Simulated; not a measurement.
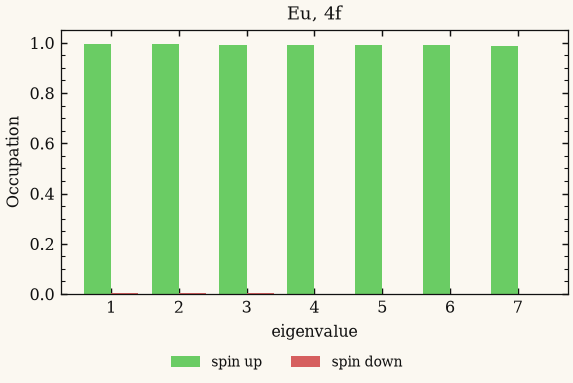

Eigenvalues of the local occupation matrix of the f shell (Löwdin-orthogonalised atomic projectors).

Input of the run:

```
crystal:
  lattice:
    - [-2.20491697, 2.20491697, 5.03500191]
    - [2.20491697, -2.20491697, 5.03500191]
    - [2.20491697, 2.20491697, -5.03500191]
  atoms:
    - { symbol: Eu, position: [0.00195683, 0.00195683, 0.0], spin: 7.0 }
    - { symbol: Ge, position: [0.24426867, 0.74426867, 0.5] }
    - { symbol: Ge, position: [0.74426867, 0.24426867, 0.5] }
    - { symbol: Ge, position: [0.58653914, 0.58653914, 0.0] }
    - { symbol: Rh, position: [0.3487667, 0.3487667, 0.0] }
basis:
  ecutwfc: 420
  ecutrho_ratio: 4
kpoints:
  mp_grid: { grid: [5, 5, 5] }
hamiltonian:
  xc: pbe
  hubbard: { sites: [{ species: Eu, l: f, u_eff: 6.0 }] }
scf:
  occupations: { method: gaussian, width: 0.05 }
output:
  forces: true
  stress: true
  eigenvalues: true
  populations: true
  hubbard: { sites: [{ species: Eu, l: f }] }
magnetization:
  spin_polarized: true
```

Run as:
```bash
dft run input.yaml --threads 4 --pin off --max-ram 7168MiB --backend cpu --events-out ev --progress --plain --runs-dir out
```

> How many states of the shell are filled, counting eigenvalues over 0.6?

Counting eigenvalues over 0.6 as filled, Eu has 7 filled f states (f⁷), 7 up and 0 down; the eigenvalues sum to 7.0.

The k mesh is coarse for this system. Spin-orbit coupling is left out, which matters for Eu. Open shells can settle in several states, and this one need not be the lowest.

The PBE+U single point behind this (5 atoms in its input) took 16 s of wall time on 4 threads of Arm Neoverse V2, with a peak memory of 0.61 GiB. The host was shared, and the program was a development build.
